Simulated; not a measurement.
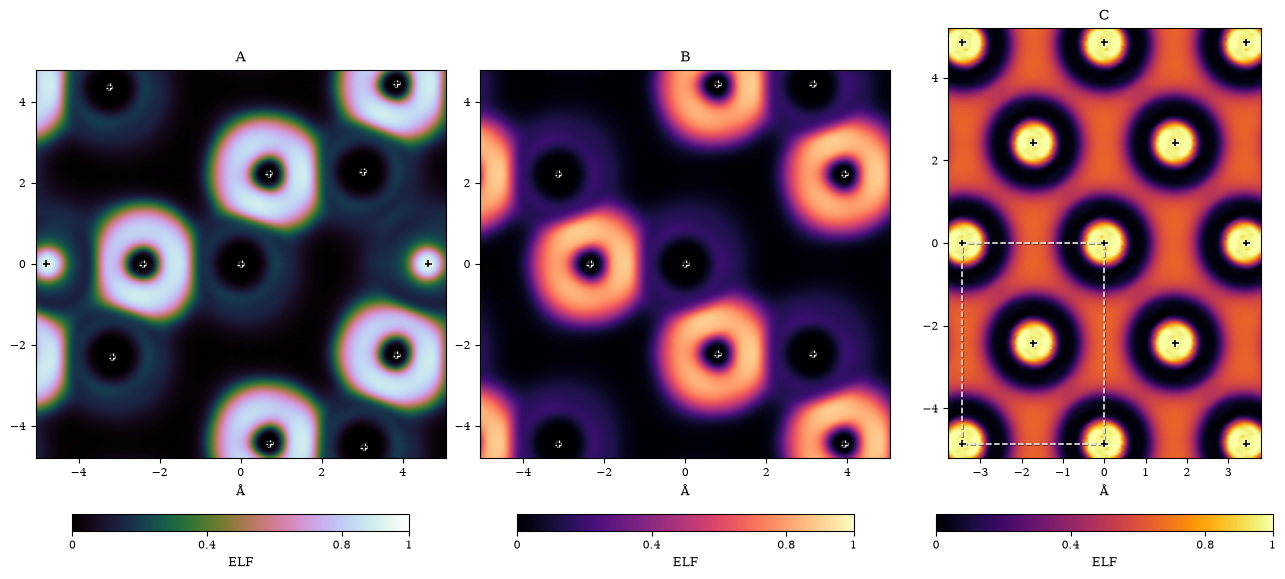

The electron localisation function of 3 systems, each on a plane through atoms (crosses mark nuclei in the plane).

The calculation used an electronic-structure code, DFT PBE, scalar-relativistic, plane waves, PAW.

System 1: ZnS, the (100) plane of the calculation cell. Space group F-43m; a cell that goes back to a database of computed crystals (as listed there, or changed since), not necessarily the ambient phase.

```
Zn S
1.0
    -5.44231    5.44231    5.44231
     5.44231   -5.44231    5.44231
     5.44231    5.44231   -5.44231
Zn S
16 16
Direct
  0.50000 0.50000 0.00000
  0.50000 0.75000 0.75000
  0.50000 0.00000 0.50000
  0.75000 0.25000 0.00000
  0.50000 0.25000 0.25000
  0.75000 0.50000 0.75000
  0.75000 0.75000 0.50000
  0.00000 0.00000 0.00000
  0.75000 0.00000 0.25000
  0.00000 0.25000 0.75000
  0.00000 0.50000 0.50000
  0.25000 0.75000 0.00000
  0.00000 0.75000 0.25000
  0.25000 0.00000 0.75000
  0.25000 0.25000 0.50000
  0.25000 0.50000 0.25000
  0.25000 0.50000 0.00000
  0.25000 0.75000 0.75000
  0.25000 0.00000 0.50000
  0.50000 0.25000 0.00000
  0.25000 0.25000 0.25000
  0.50000 0.50000 0.75000
  0.50000 0.75000 0.50000
  0.75000 0.00000 0.00000
  0.50000 0.00000 0.25000
  0.75000 0.25000 0.75000
  0.75000 0.50000 0.50000
  0.00000 0.75000 0.00000
  0.75000 0.75000 0.25000
  0.00000 0.00000 0.75000
  0.00000 0.25000 0.50000
  0.00000 0.50000 0.25000
```

System 2: Zn16CuS16 (cell charge +1, with a compensating background) (cell with a defect), the (11̄0) plane of the calculation cell. The program warned that a starting moment wasn't kept; spin-polarised, but the moments vanished.

```
CELL_PARAMETERS angstrom
-5.44231 5.44231 5.44231
5.44231 -5.44231 5.44231
5.44231 5.44231 -5.44231
ATOMIC_POSITIONS crystal
Zn 0.50000 0.50000 0.00851
Zn 0.50000 0.75739 0.75739
Zn 0.50000 0.00851 0.50000
Zn 0.75000 0.25000 0.00000
Zn 0.50000 0.24261 0.24261
Zn 0.75739 0.50000 0.75739
Zn 0.75739 0.75739 0.50000
Zn 0.99149 0.99149 0.99149
Zn 0.75000 0.00000 0.25000
Zn 0.00000 0.25000 0.75000
Zn 0.00851 0.50000 0.50000
Zn 0.25000 0.75000 0.00000
Zn 0.00000 0.75000 0.25000
Zn 0.25000 0.00000 0.75000
Zn 0.24261 0.24261 0.50000
Zn 0.24261 0.50000 0.24261
S 0.24914 0.50000 0.99805
S 0.24892 0.75086 0.75086
S 0.24914 0.99805 0.50000
S 0.50000 0.24914 0.99805
S 0.24793 0.24793 0.24793
S 0.50000 0.50000 0.75207
S 0.50000 0.75207 0.50000
S 0.75108 0.00195 0.00195
S 0.50000 0.99805 0.24914
S 0.75086 0.24892 0.75086
S 0.75207 0.50000 0.50000
S 0.00195 0.75108 0.00195
S 0.75086 0.75086 0.24892
S 0.00195 0.00195 0.75108
S 0.99805 0.24914 0.50000
S 0.99805 0.50000 0.24914
Cu 0.50000 0.50000 0.50000
```

System 3: Li, the (11̄0) plane of the conventional cell. Space group Im-3m; computed without spin polarisation.

```
Li
1.0
     3.43245    0.00000    0.00000
     0.00000    3.43245    0.00000
     0.00000    0.00000    3.43245
Li
2
Direct
  0.00000 0.00000 0.00000
  0.50000 0.50000 0.50000
```

Q: Which map belongs to which system?

A: Panel A is system 2, Zn16CuS16: the plane holds Zn, S and Cu. Zn–S (2.33 Å): the ELF peaks at about 0.90 in the valence shell of S, 0.8 Å from its nucleus, and is about 0.55 at the midpoint. Panel B is system 1, ZnS: the plane holds Zn and S. Zn–S (2.36 Å): the ELF peaks at about 0.90 in the valence shell of S, 0.9 Å from its nucleus, and is about 0.55 at the midpoint. Panel C is system 3, Li: the plane holds Li. Li–Li (2.97 Å): the ELF reaches about 0.50 near the midpoint.

Wall-clock times: PBE cell relaxation, 3.1 s on 2 threads of Intel Xeon Platinum 8375C (Ice Lake); PBE single point (32 atoms), 16 s on 4 threads of Arm Neoverse V1; PBE relaxation (33 atoms), 93 s on 4 threads of Intel Xeon Platinum 8488C (Sapphire Rapids). Launch command of the longest: `dft run input.yaml --threads 4 --pin off --max-ram 6144MiB --backend cpu --events-out ev --progress --plain --runs-dir out`. The times give a sense of scale, and aren't a controlled comparison. The hosts were shared, and the program was a development build.
